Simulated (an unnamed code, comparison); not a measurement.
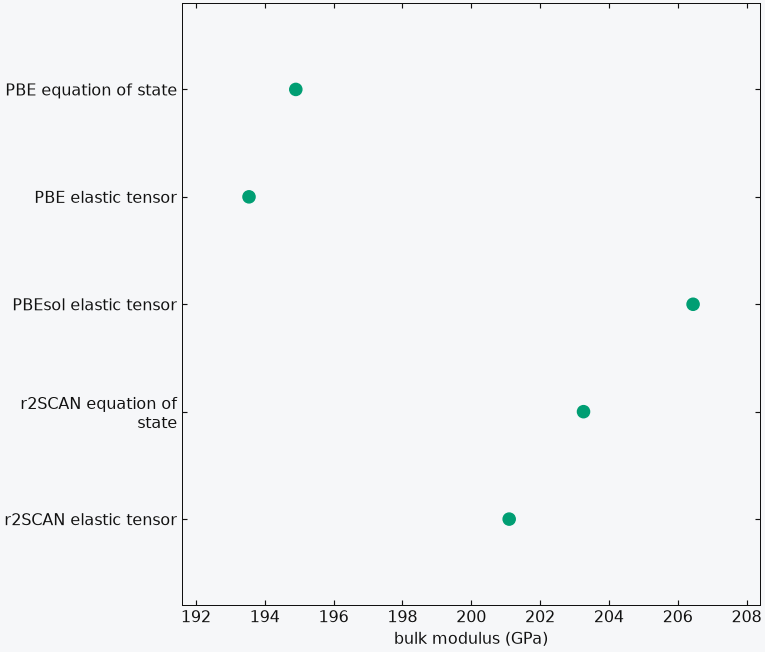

The plot gives the bulk modulus of Ta (bcc), space group Im-3m (No. 229) by several levels of theory; the measured value is left out.

Starting cell:
```xyz
1
Lattice="-1.6513 1.6513 1.6513 1.6513 -1.6513 1.6513 1.6513 1.6513 -1.6513" Properties=species:S:1:pos:R:3 pbc="T T T"
Ta    0.0000    0.0000    0.0000
```

Computed with the unnamed code: density functional and related methods for the ideal system with static nuclei, beside a published experiment.

The measurement: ultrasonic measurement, 0-0.5 GPa; earlier literature measurement.

Settings: PBE equation of state: 420 eV, k mesh 20×20×20; PBE elastic tensor: 420 eV, k mesh 20×20×20, own relaxed cell; PBEsol elastic tensor: 420 eV, k mesh 20×20×20, own relaxed cell; r2SCAN equation of state: 500 eV, k mesh 20×20×20; r2SCAN elastic tensor: 500 eV, k mesh 20×20×20, own relaxed cell.

Where a cell is printed it is the start; the values come from the cell relaxed at the level named.

**What does the experiment give, and which level comes nearest?**

The measured value is 194 GPa. Nearest: PBE elastic tensor. From nearest to farthest: PBE elastic tensor 193.5 (−0.2 %); PBE equation of state 194.9 (+0.5 %); r2SCAN elastic tensor 201.1 (+3.7 %); r2SCAN equation of state 203.3 (+4.8 %); PBEsol elastic tensor 206.4 (+6.4 %) (values in GPa). All levels that don't agree with it within its uncertainty lie above the measurement.

Keep in mind: measured value quoted from an earlier experiment; about the measurement: literature ultrasonic value, corrected from adiabatic to isothermal; about the measurement and the calculation: same quantity; ultrasonic value corrected to isothermal, against the static value; runs made as convergence tests (coarser mesh, lower cutoff, thinner slab) are left out here.

Notes kept with the whole set of runs made for this paper; some concern runs or levels that aren't shown here:
- Warning in the output of PBE, cutoff lowered to 240 eV probe on 8×8×8, PBE, cutoff lowered to 240 eV relax on 18×18×18, PBE, cutoff lowered to 240 eV tightm on 20×20×20, PBE, cutoff lowered to 240 eV eos on 20×20×20, PBE, cutoff lowered to 240 eV elastic on 20×20×20: Warning: basis.ecutwfc = 240 eV is below the records' recommended 420 eV, and the density's cutoff is lower with it unless basis.ecutrho_ratio is high enough to keep the records' density cutoff: compare with a run at a higher cutoff
- Cells, moduli and phonons were computed without spin-orbit coupling.
- The crystal is metallic or has a gap under 0.25 eV in these runs, so it is treated with smearing and without the long-range dipole term; phonons and elastic constants depend on mesh and smearing, which were not converged separately.
- The levels marked 'coarse k mesh' or 'cutoff lowered' are unconverged on purpose, to show what the saving costs.
- The runs used are flagged as follows: the cutoff lies below the one recommended for the datasets (PBE, cutoff lowered to 240 eV probe on 8×8×8, PBE, cutoff lowered to 240 eV relax on 18×18×18, PBE, cutoff lowered to 240 eV tightm on 20×20×20, PBE, cutoff lowered to 240 eV eos on 20×20×20).
- The levels differ in their occupations: smearing of 0.15 eV for PBE, coarse k mesh, PBE, cutoff lowered to 240 eV, PBE, PBEsol, r2SCAN; smearing of 0.1 eV for LDA, PBE+D3(BJ), PBE, r2SCAN.

Timing: 18 of the runs behind this (unnamed code) took 0.33 to 90 s of wall time each (median 11 s), on one thread of various AMD EPYC, Arm Neoverse and Intel Xeon processors (where recorded). For example: PBE single point (2 runs), 0.33 to 0.45 s each; PBEsol cell relaxation (2 runs), 6.5 to 6.7 s each; PBE+D3(BJ) cell relaxation, 13 s; LDA cell relaxation, 13 s; PBE elastic-constant run (3 runs), 6.2 to 68 s each; r2SCAN elastic-constant run, 90 s. Launch command: `dft run input.yaml --threads 1 --pin off --max-ram 2560MiB --backend cpu --events-out ev --progress --plain --runs-dir out`. This isn't a like-for-like benchmark. Some hosts were shared, and the unnamed code was a development build.
